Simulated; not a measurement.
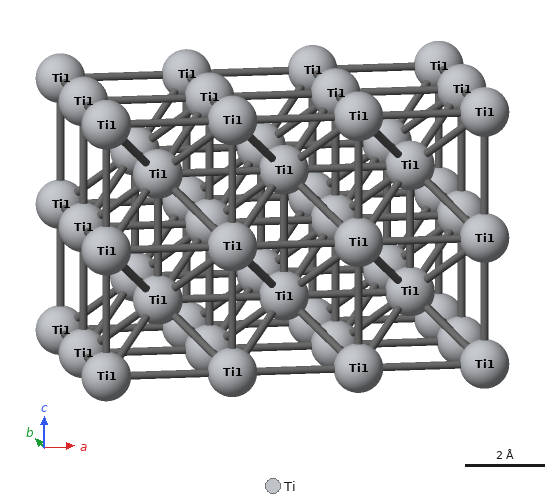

The starting point is a symmetric starting cell of Ti. The picture is a ball-and-stick view of the conventional cell (2 times the calculation's cell), repeated 3 × 2 × 2 with one cell outlined, seen slightly off an axis. Lengths and directions refer to the drawn axes.

These are results of DFT PBEsol, scalar-relativistic, plane waves, PAW, not measurements. Set-up: plane-wave cutoff 420 eV; k-point mesh 18 × 18 × 18; occupations gaussian; smearing width 0.1 eV; no spin polarisation.

Change: All lengths are scaled by +4.5 % (volume +14.2 %), the atoms keeping their fractional coordinates. No relaxation follows. The starting cell wasn't computed here and needn't be at equilibrium, so the pressure needn't be due to the change alone.

> Predict the response.

The pressure is −16.0 GPa (not all of it need come from the change, since the unchanged cell can be under pressure at this level too). All forces vanish by symmetry. Among the bonded contacts that change: Ti–Ti 3.282 → 3.431 Å, Ti–Ti 2.842 → 2.971 Å. The space group stays Im-3m (No. 229).

Drawn alike, the variant:

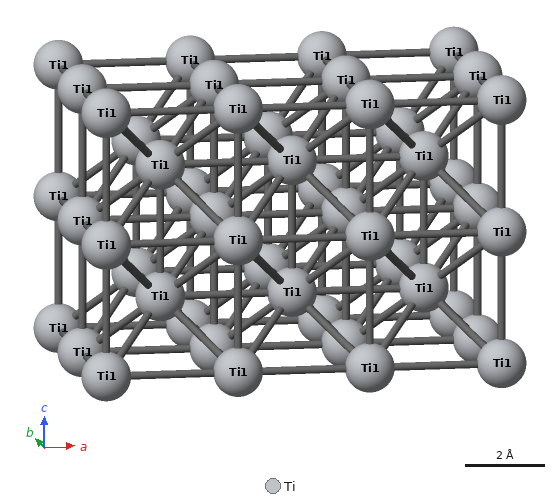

The PBEsol single point behind this took 2.3 s of wall time on one thread (processor not recorded). The program was a development build.
